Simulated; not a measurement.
**Run report: WC, band-structure calculation**

- system: WC (2 atoms in the cell)
- method: DFT, PBEsol, all-electron LAPW, scalar-relativistic, no spin polarisation

The structure derives from an entry of the Crystallography Open Database. It belongs to a series of runs on one base structure; here: equal xx and yy strain of -1 %. Figures and captions count atoms from 1; the log counts them from 0 in places.

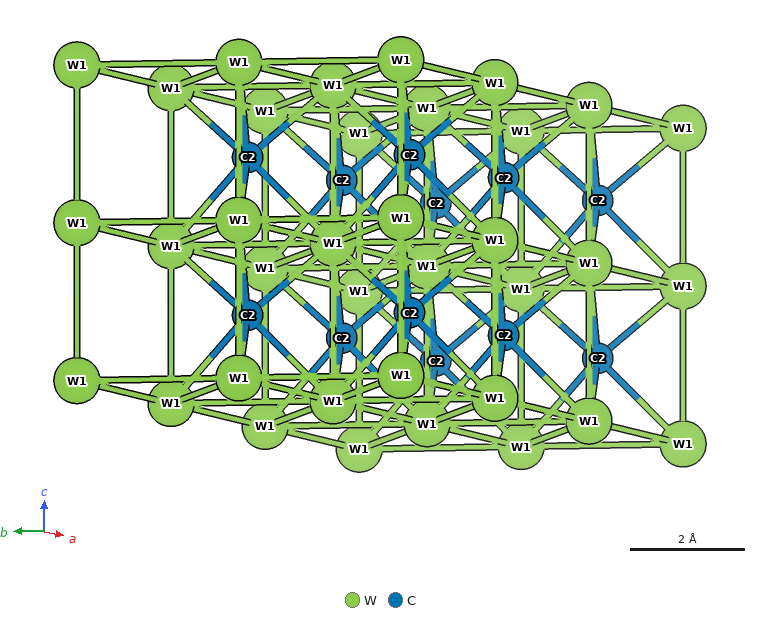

Fig. 1: The structure (ball-and-stick view of the cell of the calculation, repeated 3 × 2 × 2, seen at an oblique angle; atoms are numbered from 1 in the order of the input).

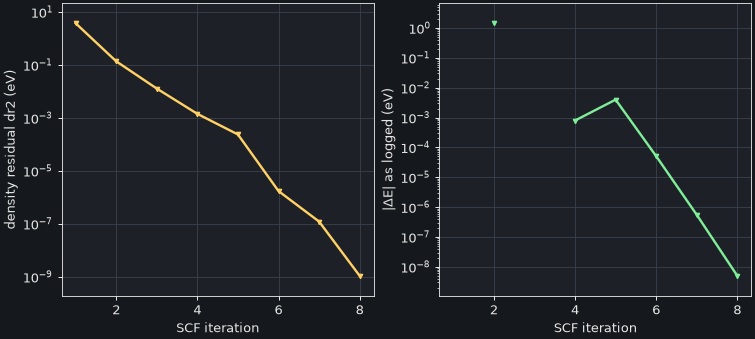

Fig. 2: Convergence of the self-consistent field: density residual dr2 and size of the energy change against the SCF iteration. The residual falls at every step.

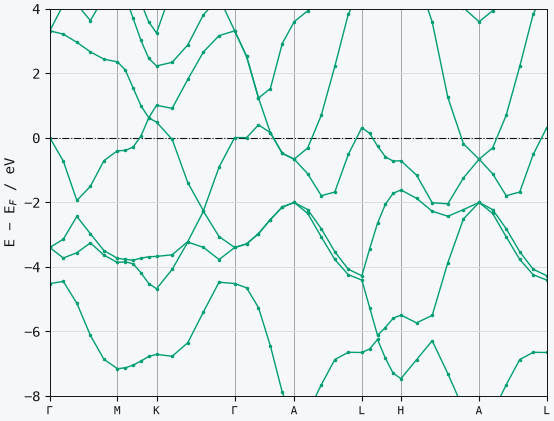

Fig. 3: Band structure along Γ–M–K–Γ–A–L–H–A–L, with energies from the Fermi level. Bands cross the Fermi level: a metal at this level of theory.

The input and output of the run follow.

## Input file
```yaml
crystal:
  lattice:
    - [2.8714964216, 0.0, 0.0]
    - [-1.4357482108, 2.486788848, 0.0]
    - [0.0, 0.0, 2.829]
  atoms:
    - { symbol: W, position: [0.0, 0.0, 0.0] }
    - { symbol: C, position: [0.6666666667, 0.3333333333, 0.5] }
kpoints:
  mp_grid: { grid: [13, 13, 12] }
  band_path:
    path:
      - [0.0, 0.0, 0.0]
      - [0.5, 0.0, 0.0]
      - [0.3333333333, 0.3333333333, 0.0]
      - [0.0, 0.0, 0.0]
      - [0.0, 0.0, 0.5]
      - [0.5, 0.0, 0.5]
      - [0.3333333333, 0.3333333333, 0.5]
      - [0.0, 0.0, 0.5]
      - [0.5, 0.0, 0.5]
    npoints: 5
scf:
  occupations: { method: fermi_dirac, width: 0.05 }
hamiltonian:
  xc: pbesol
  pseudopotentials: { kind: all_electron, lapw: { basis_error: 0.001 } }
output:
  forces: true
  stress: true
  eigenvalues: true
```

Launch command:
```bash
dft run input.yaml --threads 1 --pin off --max-ram 3072MiB --backend cpu --events-out ev --progress --plain --runs-dir out
```

## Log
```
LAPW: plane waves up to 9.457 Å⁻¹, error target 1.0e-3 eV per atom; small_component_spin mean_spin; C in spheres of 0.896 Å, 6 of its electrons in bands, Dirac shells []; W in spheres of 1.283 Å, 44 of its electrons in bands, Dirac shells [] (how accurate: hamiltonian.pseudopotentials.lapw.basis_error, Limitations)
Engine: dft, aarch64-unknown-linux-gnu
Pseudopotentials: kind: all_electron
Pseudopotential: W, LAPW, valence charge 44, lapw/all_electron/scalar/gaussian/W, Koelling and Harmon's equation, gaussian nucleus
Pseudopotential: C, LAPW, valence charge 6, lapw/all_electron/scalar/gaussian/C, Koelling and Harmon's equation, gaussian nucleus
Functional definition: PBEsol
  exchange = pbesol_x
  correlation = pbesol_c
Crystal: 2 atoms, lattice volume = 20.201 Å³
Basis set: ecut = 340.7690362861486 eV, 315 PW (Γ), exchange–correlation at level 2
Bands: 30, of which v1, the nominal top of the filled ones, is band 25 counted from 1 (24 counted from 0)
Symmetry: 12 space group operations
Space group: P-6m2 (ITA 187), of the structure as read, at distance tolerance 2.7e-5 Å
k-points: 147 of 2028 (time reversal used)
Non-local potential: W, projectors of the file, none
Non-local potential: C, projectors of the file, none
Initial density: superposition of atomic densities (chi_scale 0.1, normalization cell, long waves kept (reshape's long-wave potential 0.00 eV rms))
Initial wavefunctions: plane waves of lowest kinetic energy (no species holds an atomic orbital)
Functional: x = pbesol(κ = 0.804, μ = 0.12345679012345678), c = pbesol(β = 0.046)
iter 1 solved again at ethr=7.56e-3 eV; its pass at ethr=1.00e-1 eV (dr2=3.78e0 eV) is discarded
SCF iter   1: F=—  HF=-440108.552467 eV  |F-HF|=—  |Δ(HF+E_count)|=         —  Δρ=1.25e-1  dr2=3.78e0  ethr=7.56e-3  ⟨swp⟩=2.0  Hψ=27322  notcnv=0
preconditioner: auto → none  [metal: Δε(μ)=0.130 eV  Ē_g=27.694 eV  σ=0.050 eV  W_gap=0.46  n_scr=8 (ndim 8)  ℏωp=45.3 eV  f_vac=0.000  D(μ)=0.16/eV (n_scr^D=0)  sad-step TF]
iter 2 solved again at ethr=2.75e-4 eV; its pass at ethr=7.56e-3 eV (dr2=1.38e-1 eV) is discarded
SCF iter   2: F=—  HF=-440107.114360 eV  |F-HF|=—  |Δ(HF+E_count)|=    1.44e0  Δρ=2.68e-2  dr2=1.38e-1  ethr=2.75e-4  ⟨swp⟩=2.0  Hψ=22864  notcnv=0
SCF iter   3: F=—  HF=-440107.070671 eV  |F-HF|=—  |Δ(HF+E_count)|=         —  Δρ=1.18e-2  dr2=1.29e-2  ethr=2.75e-4  ⟨swp⟩=2.4  Hψ=13585  notcnv=0
the basis was enlarged: its passes take 580.7 KiB over the memory plan, 1 of 1 planned eigensolver slots
SCF iter   4: F=—  HF=-440107.069875 eV  |F-HF|=—  |Δ(HF+E_count)|=   7.96e-4  Δρ=3.98e-3  dr2=1.43e-3  ethr=2.58e-5  ⟨swp⟩=2.9  Hψ=13313  notcnv=0
SCF iter   5: F=—  HF=-440107.065881 eV  |F-HF|=—  |Δ(HF+E_count)|=   3.99e-3  Δρ=1.38e-3  dr2=2.38e-4  ethr=2.86e-6  ⟨swp⟩=2.9  Hψ=13228  notcnv=0
SCF iter   6: F=—  HF=-440107.065830 eV  |F-HF|=—  |Δ(HF+E_count)|=   5.11e-5  Δρ=1.10e-4  dr2=1.73e-6  ethr=4.77e-7  ⟨swp⟩=2.1  Hψ=12821  notcnv=0
SCF iter   7: F=—  HF=-440107.065829 eV  |F-HF|=—  |Δ(HF+E_count)|=   5.54e-7  Δρ=3.00e-5  dr2=1.22e-7  ethr=3.45e-9  ⟨swp⟩=2.7  Hψ=12983  notcnv=0
SCF iter   8: F=-440107.065829 eV  HF=-440107.065829 eV  |F-HF|=6.98e-10  |Δ(HF+E_count)|=   5.01e-9  Δρ=3.50e-6  dr2=1.09e-9  ethr=2.45e-10  ⟨swp⟩=2.9  Hψ=13240  notcnv=0
SCF 1 converged in 8 iterations: F = -440107.065829 eV  dr2 = 1.09e-9
NSCF: frozen V_eff on 41 k-points
SCF converged after 8 iterations
Free energy (F): -440107.065829 eV
Harris-Foulkes:  -440107.065829 eV  (|F-HF|=6.98e-10)
Internal energy: -440107.063016 eV  (E = F + TS)
E sigma→0 (E₀):  -440107.064422 eV
Entropy (-TS):   -0.002814 eV (-1.407 meV/atom)
Fermi energy:    26.315721 eV
--- Per-component energies (eV) ---
  E_band       = -4863.741906
  E_kinetic    = 492728.394159
  E_xc         = -8848.098508
  E_electrostatic = -923987.358666  (all electrons and nuclei)
  E_smearing   = -0.002814  (= −TS)
  E_closure    = 0.000000  (closes the sum)
  E_atoms      = -440084.679543  (free atoms, spherical and without spin; not in F)
  Σ components = -440107.065829   (vs F -440107.065829, Δ=0.00e0)
  Basis errors (estimates in eV, not in F): energy 3.7e-4 per atom: plane waves 3.3e-4 (1.8e-4 summed), levels above the bands 5.4e-104, relativity 3.8e-8, radial functions 4.4e-5, core shells 2.0e-7; eigenvalues (radial functions only) 3.1e-6; not estimated: angular momenta, meshes, grids; target (lapw.basis_error) 1.0e-3; muffin-tin radii C 0.896 Å, W 1.283 Å
--- Forces (eV/Å), atoms counted from 1 ---
  atom   1  W     -0.00000000     0.00000000     0.00000000
  atom   2  C      0.00000000     0.00000000     0.00000000
  max |Σ_I F_I| component: 8.33e-17 eV/Å
--- Stress (GPa, compression-positive) ---
        9.611386      -0.000000       0.000000
       -0.000000       9.611386       0.000000
        0.000000       0.000000       2.720694
  P = ⅓ Tr σ = 7.3145 GPa (73.145 kbar)
--- Band table (eV; the first three rows and the last of 147) ---
  k-point 0: bands = ["-391.0243", "-391.0243", "-391.0195", "-237.5557", "-206.3160", "-206.3160", "-206.3119", "-206.3119", "-206.3005", "-47.5313", "-11.5736", "-11.4236", "-11.4236", "-1.7049", "-1.6936", "-1.6936", "-1.6829", "-1.6829", "-1.6716", "-1.6556", "11.6761", "21.8009", "22.9184", "22.9184", "26.3259", "29.6327", "29.6327", "32.0486", "32.0486", "32.9632"]
  k-point 1: bands = ["-391.0243", "-391.0243", "-391.0195", "-237.5557", "-206.3160", "-206.3160", "-206.3119", "-206.3119", "-206.3005", "-47.5284", "-11.6287", "-11.4189", "-11.4189", "-1.7048", "-1.6941", "-1.6941", "-1.6817", "-1.6817", "-1.6738", "-1.6556", "11.8514", "21.7150", "22.9968", "22.9968", "26.3139", "29.0443", "29.0443", "32.3918", "32.3918", "33.0864"]
  k-point 2: bands = ["-391.0243", "-391.0243", "-391.0195", "-237.5557", "-206.3160", "-206.3160", "-206.3119", "-206.3119", "-206.3005", "-47.5205", "-11.7771", "-11.4060", "-11.4060", "-1.7046", "-1.6955", "-1.6955", "-1.6797", "-1.6784", "-1.6784", "-1.6556", "12.3552", "21.3315", "23.2218", "23.2218", "26.5058", "27.9740", "27.9740", "32.6657", "32.6657", "33.4228"]
  k-point 146: bands = ["-391.0243", "-391.0243", "-391.0195", "-237.5557", "-206.3160", "-206.3160", "-206.3119", "-206.3119", "-206.3005", "-47.4123", "-12.1345", "-12.0321", "-11.8889", "-1.6973", "-1.6945", "-1.6911", "-1.6859", "-1.6775", "-1.6755", "-1.6702", "15.2409", "18.9496", "20.7782", "24.6529", "25.5509", "30.9590", "33.0131", "33.9205", "35.7015", "36.6579"]
```

## Summary

| quantity | value |
| --- | --- |
| outcome | converged |
| space group (tolerance 0.01 Å) | P-6m2 (187) |
| electrons in bands (core shells apart) | 50 |
| free energy | −440107.0658 eV |
| Fermi energy | 26.316 eV |
| pressure | 7.31 GPa |
| electronic character | metal |
| largest force (length of the vector) | under 0.001 eV/Å |
| hardware | 1 thread of Arm Neoverse V2, 24 GiB of memory available, shared host |
| wall time | 54 s |
| peak memory | 0.47 GiB |

## Notes

Spin–orbit coupling is left out, which matters for W.
